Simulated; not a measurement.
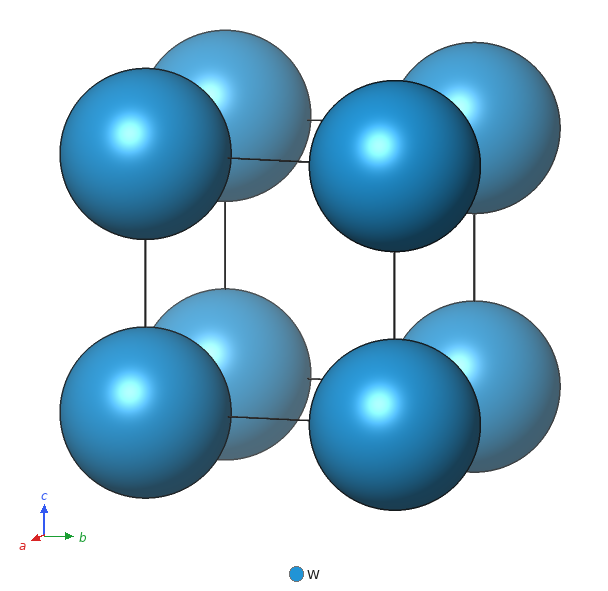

Figure: spheres-only view slightly off an axis. The box is the simulation cell; atoms on or close to its faces, edges and corners are drawn wherever they repeat.

The program read this input:
```yaml
crystal:
  lattice:
    - [-0.8451852334, 1.6903704669, 1.6903704669]
    - [1.6903704669, -0.8451852334, 1.6903704669]
    - [1.6903704669, 1.6903704669, -0.8451852334]
  atoms:
    - { symbol: W, position: [0.0, 0.0, 0.0] }
basis:
  ecutwfc: 420
kpoints:
  mp_grid: { grid: [24, 24, 24] }
hamiltonian:
  xc: pbesol
scf:
  occupations: { method: gaussian, width: 0.15 }
output:
  forces: true
  stress: true
  eigenvalues: true
```
Run as:
```sh
dft run input.yaml --threads 1 --pin off --max-ram 2560MiB --backend cpu --events-out ev --progress --plain --runs-dir out
```

Method used: unnamed code, DFT PBEsol, scalar-relativistic, plane waves, PAW. It ran with a 420 eV plane-wave basis, a 24×24×24 mesh of k-points, Gaussian smearing of 0.15 eV, no spin polarisation.

Question: Metal or not?

Answer: No gap: in this calculation bands cross the Fermi level.

Question: Under what pressure is the structure?

Answer: The computed pressure is 23.7 GPa (compressed: it would expand).

It goes back to a measured structure from the Crystallography Open Database. The cell was then strained or its atoms displaced on purpose. It went into a calculation with the program.

At this level of theory the run's own cell isn't at rest (compressed, at 24 GPa), so its distances can differ from those at equilibrium, the more so the softer the solid.

A run of the PBEsol single point behind this took 5.7 s (wall time) on one thread of AMD EPYC 7R43 (Zen 3), with a peak memory of 0.41 GiB. The host was shared, and the program was a development build.
